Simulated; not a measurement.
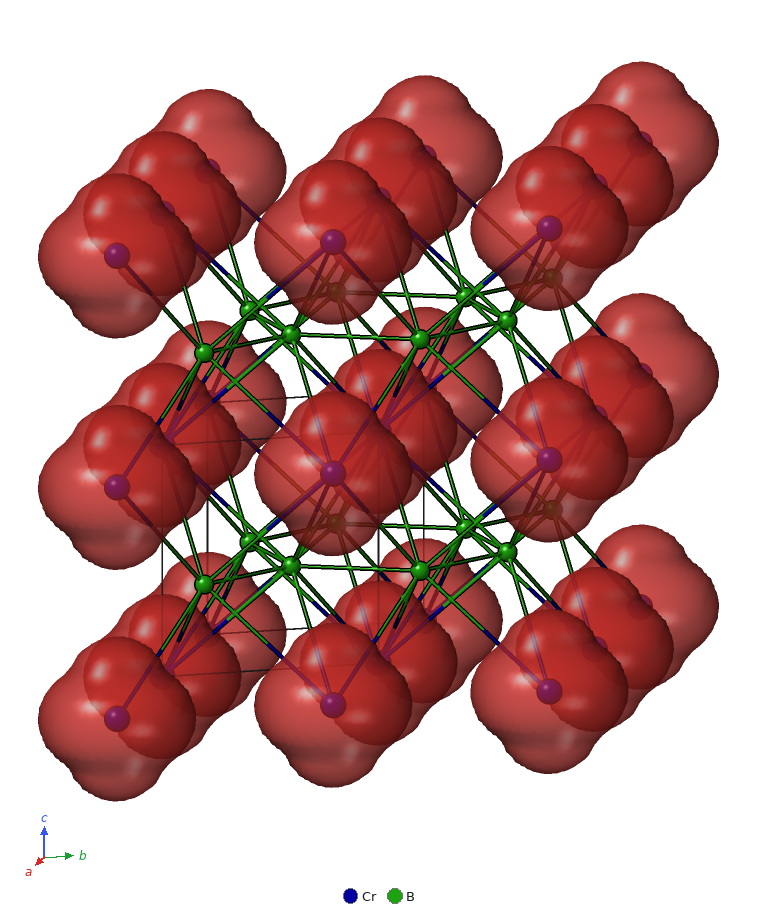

CrB2. Isosurface of the spin density (up minus down) at +0.1 e/Å³ (red), seen slightly off an axis. Sticks mark near contacts.

Space group P6/mmm; computed pressure about −4 GPa in this cell; spin-polarised.

Theory: Kohn-Sham DFT of a periodic cell, HSEsol, built-in PAW.

Core electrons are frozen (PAW), and the valence fields are smoothed inside the atomic spheres.

```yaml
crystal:
  lattice:
    - [2.97000, 0.00000, 0.00000]
    - [-1.48500, 2.57210, 0.00000]
    - [0.00000, 0.00000, 3.07000]
  atoms:
    - { symbol: Cr, position: [0.00000, 0.00000, 0.00000] }
    - { symbol: B, position: [0.66667, 0.33333, 0.50000] }
    - { symbol: B, position: [0.33333, 0.66667, 0.50000] }
```

### Which atoms carry the moments, and with what signs?

The largest spin moments sit on Cr: +2.2 μB in one cell of 3 atoms, with smaller moments on other sites: B (up to −0.06 μB): parallel main moments, as the calculation's own cell holds one site of this kind. The cell of the calculation (3 atoms) carries 2.2 μB of net spin moment.

Cost: a run of the HSEsol band structure behind this (3 atoms in its input) took 1.7 min on 2 threads of Intel Xeon Platinum 8488C (Sapphire Rapids), with a peak memory of 0.76 GiB. The host was shared, so the time is rough. The program was a development build.
